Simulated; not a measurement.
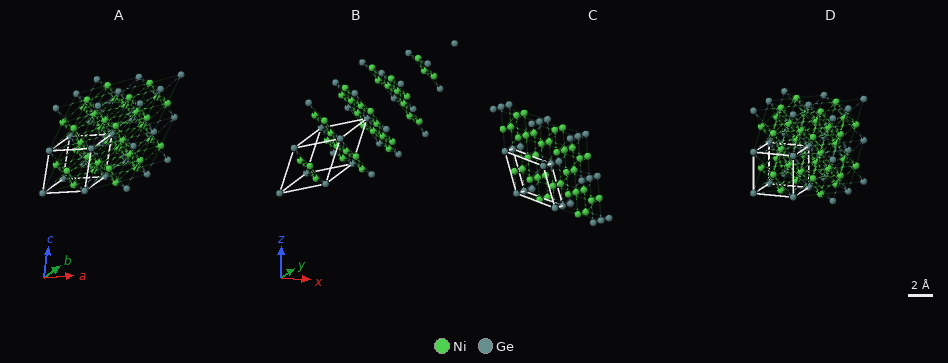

Energy scan for a crystal of Ni$_{3}$Ge (Pm-3m), in which the ratio of the cell's length along [111] to its lengths across, counted as 1 for the reference, is changed at fixed volume (a trigonal path), with the atoms kept at their fractional coordinates. x, y and z are the Cartesian axes of the input. The picture is a ball-and-stick view of the cell of the calculation, repeated 2 × 2 × 2 with one cell outlined, seen slightly off an axis.

The calculation used DFT PBE, scalar-relativistic, plane waves, PAW. Settings: plane-wave cutoff 420 eV; k-point mesh 14 × 14 × 14; occupations gaussian; smearing width 0.15 eV; no spin polarisation. Energies (free energies at the smearing named) are counted from the relaxed crystal.

**Order these geometries by energy, lowest first.**

Lowest first: D (the relative ratio 1.00, 0 meV/atom), A (the relative ratio 1.41, 612 meV/atom), C (the relative ratio 0.50, 786 meV/atom), B (the relative ratio 2.00, 2746 meV/atom). Over the whole scan: of the computed points the lowest is at the relative ratio 1.00, 0 meV/atom. The end points stand at 786 meV/atom (0.50) and 2746 meV/atom (2.00). The distortion takes the space group from Pm-3m to R-3m, except for Im-3m at 0.50. At the relative ratio 2.00 the cell of the drawing goes a 3.578 → 4.016 Å, b 3.578 → 4.016 Å, c 3.578 → 4.016 Å, α 90.0° → 60.0°, β 90.0° → 60.0°, γ 90.0° → 60.0°.

Timing: 11 of the runs behind this (PBE single point; inputs of 4 atoms) took 5 to 14 s of wall time each (median 11 s), on one thread of Intel Xeon 6975P-C (Granite Rapids). Launch command: `dft run input.yaml --threads 1 --pin off --max-ram 2560MiB --backend cpu --events-out ev --progress --plain --runs-dir out`. The hosts were shared, and the program was a development build.
